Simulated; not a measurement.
Consider Mg.

Input

```
crystal:
  lattice:
    - [3.0502998005, 0.0, 0.0]
    - [-1.5251499003, 2.6416371164, 0.0]
    - [0.0, 0.0, 3.04483757]
  atoms:
    - { symbol: Mg, position: [0.0, 0.0, 0.0] }
hamiltonian:
  xc: pbe
  pseudopotentials: { kind: paw }
  dispersion: d3bjatm
kpoints:
  mp_grid: { grid: [10, 10, 9] }
scf:
  occupations: { method: fermi_dirac, width: 0.05 }
output:
  forces: true
  stress: true
  eigenvalues: true
  write_density: true
  write_potential: true
  elf: true
  volumetric_format: npy
relax:
  f_tol: 0.01
  max_steps: 40
  cell: { stress_tol: 0.05 }
```

Launched as:

```sh
dft run input.yaml --threads 2 --pin off --max-ram 5632MiB --backend cpu --events-out ev --progress --plain --runs-dir out
```

Below, planes, directions and counts refer to the conventional cell (a = 3.05 Å, b = 3.05 Å, c = 3.00 Å, α = 90.00°, β = 90.00°, γ = 120.00°).

The fields are those of the run's last geometry, not of the input's.

Space group P6/mmm; a cell that goes back to a database of computed crystals (as listed there, or changed since), not necessarily the ambient phase.

Theory: Kohn-Sham DFT of a periodic cell, PBE with D3(BJ)-ATM, built-in PAW.

Q: Predict the valence pseudo-density and electron localisation function between the atoms.

A: Mg–Mg (3.00 Å): ρ at the midpoint is about 0.09 e/Å³; the ELF reaches about 0.50 near the midpoint.
Mg–Mg (3.05 Å): ρ is about 0.11 e/Å³ halfway; the ELF peaks at about 0.65 between the atoms.

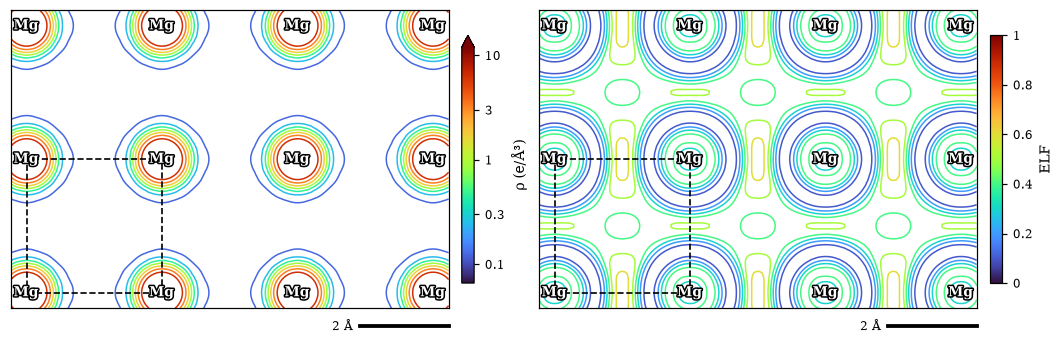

Computed valence pseudo-density and electron localisation function on the (010) plane of the conventional cell, in this order. 

Core electrons are frozen (PAW), and the valence fields are smoothed inside the atomic spheres.

The run behind this took 0.97 s (wall time) on 2 threads of AMD EPYC 9R45 (Zen 5), with a peak memory of 0.35 GiB. The host was shared with other jobs. The program was a development build.
